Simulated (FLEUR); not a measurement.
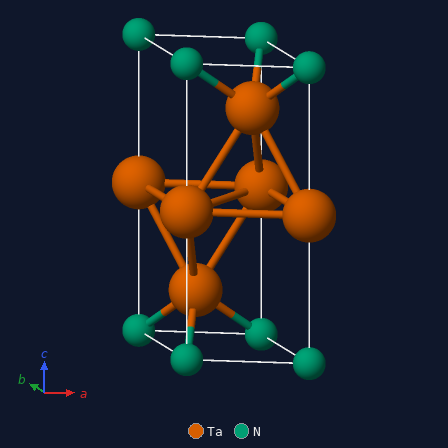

System: Ta₃N, space group P-3m1 (No. 164). The picture shows the conventional cell.

The given structure:
```yaml
crystal:
  lattice:
    - [3.03222, 0.00000, 0.00000]
    - [-1.51611, 2.62598, 0.00000]
    - [0.00000, 0.00000, 7.52414]
  atoms:
    - { symbol: Ta, position: [0.66667, 0.33333, 0.82607] }
    - { symbol: Ta, position: [0.33333, 0.66667, 0.17393] }
    - { symbol: Ta, position: [0.00000, 0.00000, 0.50000] }
    - { symbol: N, position: [0.00000, 0.00000, 0.00000] }
```

Calculation (FLEUR MaX-R8.1 (later development tree)): all-electron LAPW DFT, no spin polarisation; energies at scaled volumes of the given cell, shape and fractions fixed, counted from the fit's minimum, third-order Birch-Murnaghan fit. Level: PBE.

| setting | value |
| --- | --- |
| k mesh | 10×10×4 |
| occupations | Fermi–Dirac |
| smearing width | 0.05 eV |
| potentials | all electron |
| program settings | basis FLAPW, kmax 5.07 1/bohr |

Predict the energy against volume. The volume takes the values 14.08, 14.38, 14.98, 15.58, 15.88 Å³/atom.

A third-order Birch–Murnaghan fit gives V0 = 14.94 Å³/atom, B0 = 246 GPa and B′ = 4.1. The energy is 42.22 meV/atom at volume 14.08 Å³/atom and 40.44 meV/atom at 15.88 Å³/atom; the lowest computed point is at volume 14.98 Å³/atom (0.06 meV/atom).

```json
{"volume (Å³/atom)": "14.08", "energy (meV/atom)": "42.22"}
{"volume (Å³/atom)": "14.38", "energy (meV/atom)": "17.37"}
{"volume (Å³/atom)": "14.98", "energy (meV/atom)": "0.06"}
{"volume (Å³/atom)": "15.58", "energy (meV/atom)": "19.29"}
{"volume (Å³/atom)": "15.88", "energy (meV/atom)": "40.44"}
```

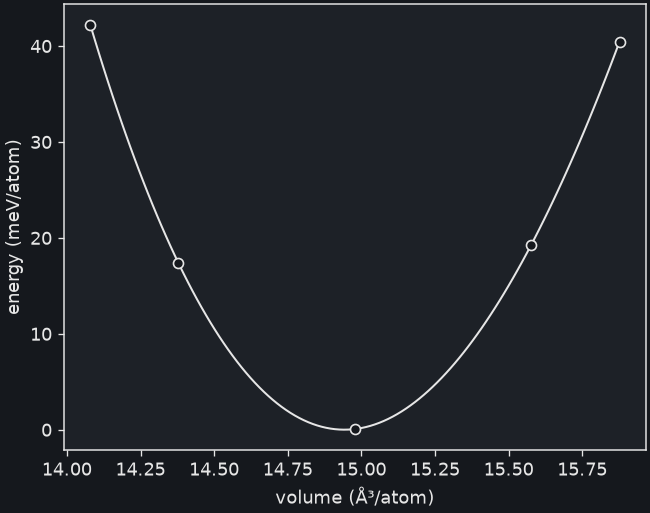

Keep in mind: the atomic fractions, and in a volume scan the shape, are frozen while scaling, which makes layered, chain and framework solids too stiff.
